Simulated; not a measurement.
```cif
data_structure
_symmetry_space_group_name_H-M 'P 1'
_symmetry_Int_Tables_number 1
_cell_length_a 4.1497
_cell_length_b 4.4866
_cell_length_c 4.6925
_cell_angle_alpha 90.000
_cell_angle_beta 90.000
_cell_angle_gamma 90.000
_cell_volume 87.37
loop_
_atom_site_label
_atom_site_type_symbol
_atom_site_fract_x
_atom_site_fract_y
_atom_site_fract_z
_atom_site_occupancy
H1 H 0.50000 0.50000 0.00000 1
H2 H 0.00000 0.50000 0.50000 1
H3 H 0.00000 0.00000 0.00000 1
H4 H 0.50000 0.00000 0.50000 1
F1 F 0.00000 0.50000 0.00000 1
F2 F 0.50000 0.50000 0.50000 1
F3 F 0.50000 0.00000 0.00000 1
F4 F 0.00000 0.00000 0.50000 1
```

Space group Fmmm; changed on purpose from its base cell (Cl replaced by F, lengths x 0.797, strained and moved within the space group); computed pressure about −23 GPa in this cell.

Level of theory: DFT PBEsol, scalar-relativistic, plane waves, PAW.

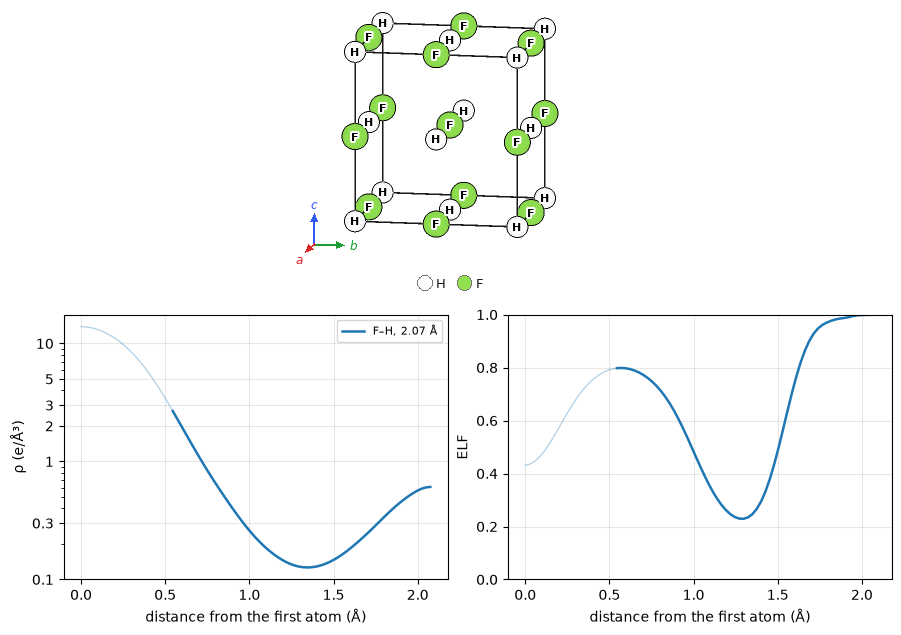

HF. Valence pseudo-density and ELF along straight lines between neighbouring atoms. Thin, pale parts lie inside the atomic spheres. The structure is drawn too.

Core electrons are frozen (PAW), and the valence fields are smoothed inside the atomic spheres.

**What can be read from the curves?**

F–H (2.07 Å): ρ is about 0.23 e/Å³ halfway; the ELF climbs to about 1 towards the hydrogen, as it does in any bond to H.

Time and hardware: the PBEsol single point behind this (2 atoms in its input) took 12 s on one thread (processor not recorded). The command was `dft run input.yaml --threads 1 --pin off --max-ram 1331MiB --backend cpu --events-out ev --progress --plain --runs-dir out`. The program was a development build.
